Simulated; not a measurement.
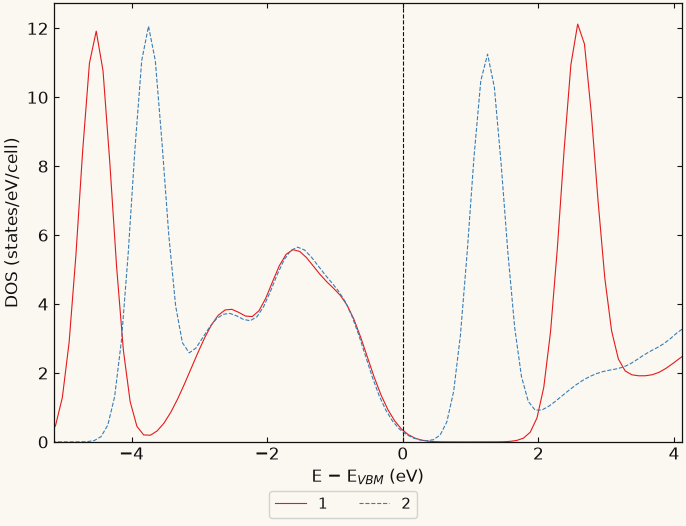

Total densities of states of NaGdSe2, space group R-3m, 4 atoms in the primitive cell (a = 4.171 Å, c = 20.737 Å (hexagonal axes)), by two methods on the same cell. The DOS curves are built from the levels of the k mesh with Gaussians 0.55 eV wide, which also blur the band edges; ripples of that width can come from the mesh. Each is counted from its own valence-band top.

### Which curve is which? The methods: r2SCAN, LDA.

1 is r2SCAN; 2 is LDA. r2SCAN gives a gap of 1.93 eV and LDA gives a gap of 1.12 eV.

Settings. r2SCAN: all-electron LAPW, collinear spin, ferromagnetic start, no spin-orbit coupling, 8×8×8 k mesh, Fermi-Dirac smearing of 0.05 eV. LDA: all-electron LAPW, collinear spin, ferromagnetic start, no spin-orbit coupling, 8×8×8 k mesh, Fermi-Dirac smearing of 0.05 eV.

Gaps are the smallest over all k points computed. The run ends ferromagnetic, with 7.00 μB a cell. An open f shell can end in a state above the lowest. Spin-orbit coupling is left out, which matters for Gd and Se. Semilocal functionals put the empty 4f levels of Gd too low. LDA, GGA and most meta-GGA functionals understate gaps. The cell comes from a database of computed structures, and whether it is the stable form of this composition wasn't checked.

Wall-clock times with 4 atoms in the input: LDA band structure, 46 s on 4 threads of Arm Neoverse V1; r2SCAN band structure, 59 s on 4 threads of Intel Xeon at 2.7 GHz. Launch command: `dft run input.yaml --threads 4 --pin off --max-ram 12288MiB --backend cpu --events-out ev --progress --plain --runs-dir out`. This isn't a like-for-like benchmark. The hosts were shared, so the times are rough. The program was a development build.
